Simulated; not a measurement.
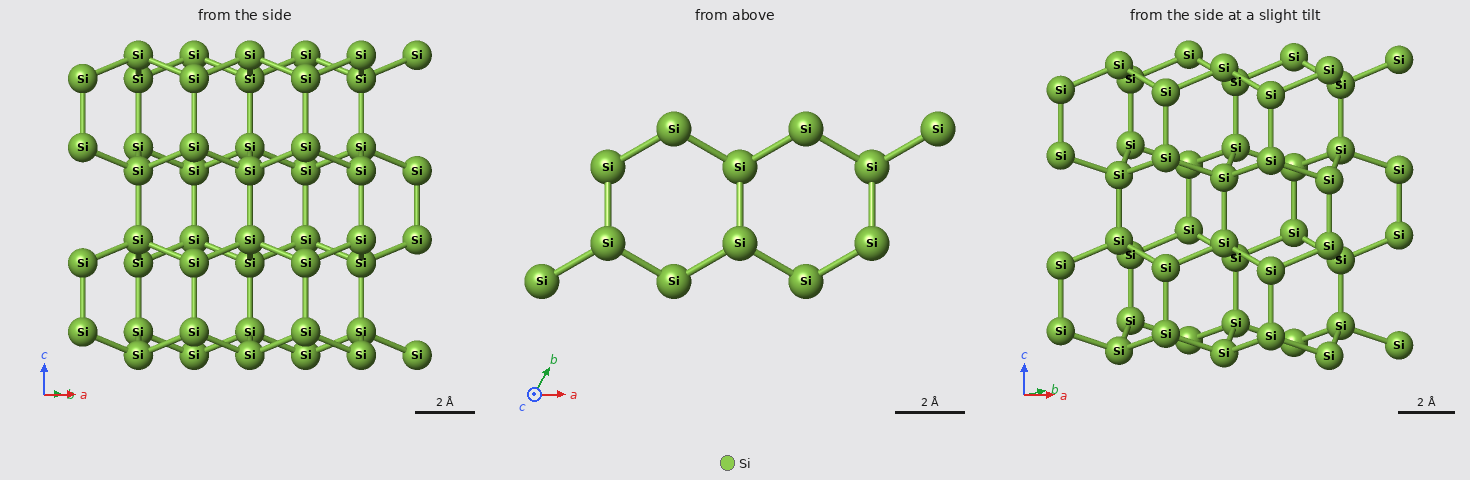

A ball-and-stick picture of a periodic slab, seen from the side, from above and from the side at a slight tilt. The surface normal points up in side views; the vacuum is left out. 3×2 cells are drawn in the plane, with atoms at the edges repeated.

The cell holds 8 Si.

Question: Read the thickness off the scale bar.

Answer: About 10 Å from the lowest to the highest atom.

Question: Write the layer sequence, upper face first.

Answer: Eight planes: Si / Si / Si / Si / Si / Si / Si / Si.

The starting point was a structure listed in the Materials Project. The crystal was then opened or pressed together across a cut. It went into a calculation with the program.

At this level of theory the run's own cell isn't at rest (forces up to 0.9 eV/Å), so its distances can differ from those at equilibrium, the more so the softer the solid.

Timing: the r2SCAN single point behind this (8 atoms in its input) took 4.6 s (wall time) on 2 threads of AMD EPYC 9R45 (Zen 5), with a peak memory of 0.96 GiB. The host was shared with other jobs. The program was a development build.
